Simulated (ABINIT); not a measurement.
System: ZrS2.

Input

```
pp_dirpath "./"
pseudos "Zr.GGA_PBE-JTH.xml, S.GGA_PBE-JTH.xml"

acell 3.6913825498 3.6913825498 6.04107701 Angstrom
rprim
     1.0000000000     0.0000000000     0.0000000000
    -0.5000000000     0.8660254038     0.0000000000
     0.0000000000     0.0000000000     1.0000000000
ntypat 2
znucl 40 16
natom 3
typat 1 2 2
xred
     0.0023340000     0.0014690000     0.0006530000
     0.3271430000     0.6681840000     0.2436080000
     0.6722730000     0.3466260000     0.7550410000
chkprim 0
chksymtnons 0
tolsym 1.0e-6

ecut 20.0
pawecutdg 40.0

kptopt 1
ngkpt 8 8 5
nshiftk 1
shiftk 0.0 0.0 0.0

ixc 11

nband 16
occopt 3
tsmear 0.05 eV

nstep 100
tolvrs 1.0e-9

iomode 3
prtwf 0
prteig 0
prtebands 0
enunit 1
prtden 1
prtvha 1
prtvclmb 1
prtpot 1
```

Command:

```sh
abinit run.abi > log 2>&1
```

Below, planes, directions and counts refer to the conventional cell (a = 3.69 Å, b = 3.69 Å, c = 6.04 Å, α = 90.00°, β = 90.00°, γ = 120.00°).

Space group P1; a cell that goes back to a database of computed crystals (as listed there, or changed since), not necessarily the ambient phase; not relaxed (largest force 0.5 eV/Å).

All numbers below come from ABINIT, Kohn-Sham DFT of a periodic cell, PBE, JTH PAW PBE v2.0.

Question: Predict the valence pseudo-density between the atoms.

Answer: Zr–S (2.57 Å): ρ at the midpoint is about 0.44 e/Å³.
Zr–S (2.62 Å): the density is about 0.4 e/Å³ at the midpoint.

Question: Does the calculation give a band gap?

Answer: It is gapped, with a Kohn–Sham gap of 0.95 eV at the computed k-points (the band edges may lie off the mesh, which would make the gap smaller).

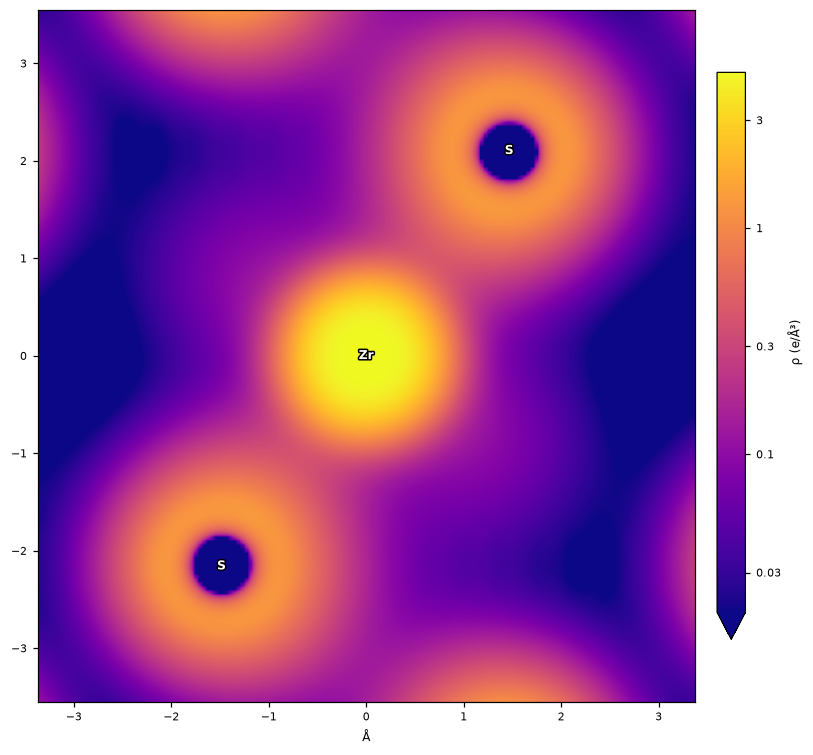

Computed valence pseudo-density on the (110) plane of the conventional cell. 

In a PAW calculation such maps are meaningful between the atoms, not at the nuclei.

Run time: the PBE single point behind this (3 atoms in its input) needed 3.1 min of wall time on one thread of Arm Neoverse V1. The host was shared with other jobs.
